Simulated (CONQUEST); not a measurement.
**Energy of SnS along an even scaling of the cell**

System: SnS (Cmcm, 8 atoms in the cell).
Method: Kohn-Sham DFT of a periodic cell, PBE, PseudoDojo NC PBE, no spin polarisation (CONQUEST 1.3).

The 7 runs differ only in the geometry, by an even scaling of the cell at fixed fractional positions. The structure derives from an entry of the Crystallography Open Database.

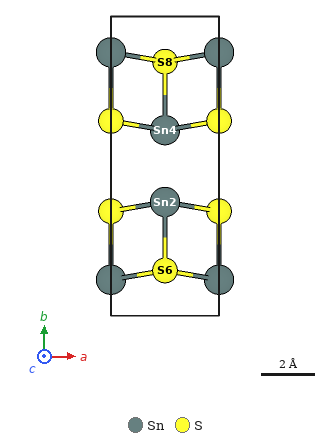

Figure 1. The structure of run 4 (ball-and-stick view of the cell of the calculation, set on other vectors, along the c axis; atoms are numbered from 1 in the order of the input).

### Input of run 4
```
IO.Title SnS
IO.Coordinates coords.dat
IO.FractionalAtomicCoords T
IO.Iprint 2
IO.Iprint_init 1
General.NumberOfSpecies 2
General.PseudopotentialType hamann
AtomMove.TypeOfRun static
AtomMove.FullStress T
Grid.PointsAlongX 40
Grid.PointsAlongY 40
Grid.PointsAlongZ 108
DM.SolutionMethod diagon
Diag.MPMesh T
Diag.GammaCentred T
Diag.MPMeshX 7
Diag.MPMeshY 7
Diag.MPMeshZ 3
Diag.kT 0.00183747
minE.SCTolerance 1e-6
SC.MaxIters 100
IO.AtomChargeOutput T
%block ChemicalSpeciesLabel
1 118.710 Sn
2 32.070 S
%endblock
```

Command:
```bash
OMP_NUM_THREADS=1 Conquest
```

Lattice vectors (Å) and fractional positions of run 4:
```
   4.148000    0.000000    0.000000
   0.000000    4.177000    0.000000
   0.000000    0.000000   11.480000
Sn  0.000000  0.750000  0.120000
Sn  0.500000  0.750000  0.620000
Sn  0.000000  0.250000  0.880000
Sn  0.500000  0.250000  0.380000
S   0.000000  0.750000  0.349000
S   0.500000  0.750000  0.849000
S   0.000000  0.250000  0.651000
S   0.500000  0.250000  0.151000
```

Run 5 has the same physical settings and fractional positions; its lattice vectors (Å) are:
```
   4.175471    0.000000    0.000000
   0.000000    4.204663    0.000000
   0.000000    0.000000   11.556029
```

### Results, with one run withheld

| run | volume per atom (Å³) | free energy per atom, from the lowest run given (meV) | pressure (GPa) | gap on the mesh (eV) |
| --- | --- | --- | --- | --- |
| 1 | 23.371 | 46.30 | 6.73 | 0.53 |
| 2 | 23.869 | 28.06 | 4.96 | 0.61 |
| 3 | 24.366 | 15.25 | 3.40 | 0.69 |
| 4 | 24.863 | 6.54 | 2.26 | 0.76 |
| 5 | 25.360 | ? | ? | ? |
| 6 | 25.858 | 0.00 | −0.13 | 0.88 |
| 7 | 26.355 | 2.07 | −1.19 | 0.94 |

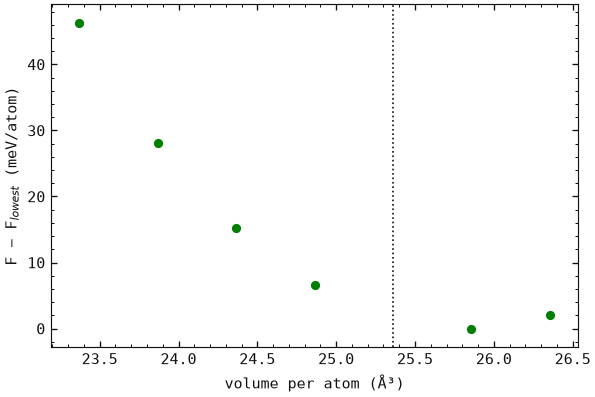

Figure 2. Free energy per atom of the runs given; the dotted line marks run 5.

What should run 5 give?

A cubic polynomial in V^(−2/3) (the Birch–Murnaghan form), fitted to the 6 runs given, misses them by at most 0.21 meV per atom. With x = V^(−2/3) − 0.11777 Å⁻², it reads F = 8.1493 + 4884.6 x + 7.5127e+05 x² + 1.3379e+06 x³ (meV per atom). At run 5 it gives 1.53 meV per atom, and the run itself gives 1.35. The slope of the fit gives a pressure −dF/dV of 0.98 GPa there, and the run prints 1.05 GPa. The two needn't agree exactly: the fit is approximate, and the printed stress carries an error of its own. The fit has its minimum at 25.813 Å³ per atom, where V d²F/dV² gives 53.4 GPa. Cell shape and fractional positions are held, so this is the stiffness under even scaling; the relaxed bulk modulus wasn't computed and can be far lower in a crystal of layers, chains or molecules like this one. The gap on the mesh goes, without turning, from 0.53 eV in run 1 to 0.94 eV in run 7; run 5 has 0.82 eV. These are gaps of this functional on this mesh, which can miss the band edges; they aren't the measured gap.

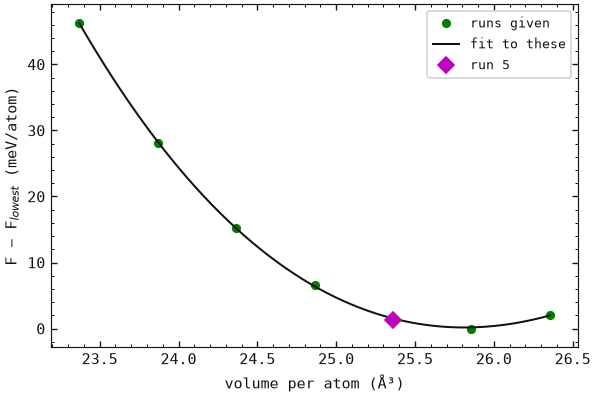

Figure 3. The fit and the withheld run.

### Some lines of the output (run 5)
```
[...]
          DFT Total Energy                 :      -359.332697171475331 Ha
          Free Energy (E-TS)               :      -359.347432323473811 Ha
          DFT Total Energy                 :      -359.347073037898440 Ha
          Free Energy (E-TS)               :      -359.347375702494389 Ha
          DFT Total Energy                 :      -359.347131778408823 Ha
          Free Energy (E-TS)               :      -359.347305864653777 Ha
          DFT Total Energy                 :      -359.347305061469797 Ha
          Free Energy (E-TS)               :      -359.347305478692476 Ha
          DFT Total Energy                 :      -359.347305184093898 Ha
          Free Energy (E-TS)               :      -359.347305470265439 Ha
          DFT Total Energy                 :      -359.347305257296512 Ha
      | Free Energy as E-TS      =      -359.347305470265439 Ha
      |* DFT total energy        =      -359.347305257296512 Ha
    force: Average pressure:      1.05154452 GPa
```

Notes: Points of doubt noted for this run: small atomic basis. With a small basis of atomic orbitals these values can differ much from converged plane-wave results.

Run times: 7 timed runs behind this (PBE equation of state) took 32 to 34 s of wall time each (median 32 s), on one thread of Intel Xeon Platinum 8488C (Sapphire Rapids). The hosts were shared, so the times are rough.
